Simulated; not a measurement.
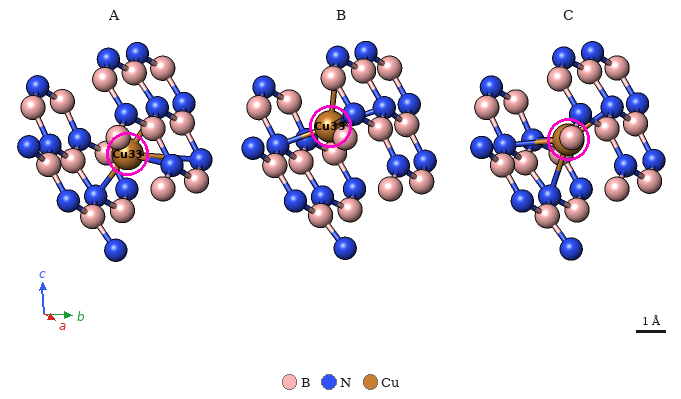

3 geometries from a converged minimum-energy path of a defect cell of composition CuB₁₆N₁₆ (cell charge +1) (33 atoms in the cell), shuffled. The picture is a ball-and-stick view of the atoms within 4.0 Å of the middle of the path, seen slightly off an axis. The moving atom is ringed, with any periodic copies. Bonds to atoms that aren't drawn are left out.

Computed with DFT PBE+D3(BJ), scalar-relativistic, plane waves, PAW. Settings: plane-wave cutoff 420 eV; k-point mesh 2 × 2 × 2; Gaussian smearing 0.02 eV; 5 movable images; climbing image.

One of them is the converged climbing image. Which?

Answer. C. In order along the path, whose images run from 0 to 6: B (image 1, +0.033 eV), C (image 3, +0.170 eV), A (image 5, +0.033 eV). The Cu atom travels furthest, 1.91 Å from end to end, along [0 1 −1], on a path that bends up to 0.23 Å away from the straight line. At the highest image its nearest neighbour (N) is 1.95 Å away, against 1.95 Å at the start, and the surrounding atoms stand up to 0.17 Å off the mean of their end positions.

Limits of the set-up: the periodic images lie only 6.7 Å apart, so the values are limited by the cell's size; the cell is charged, on a uniform background, and energies carry no finite-size correction.

The run took 2.1 min on 4 threads of Intel(R) Xeon(R) 6975P-C (Granite Rapids), on a shared host, peak memory 1.6 GiB.
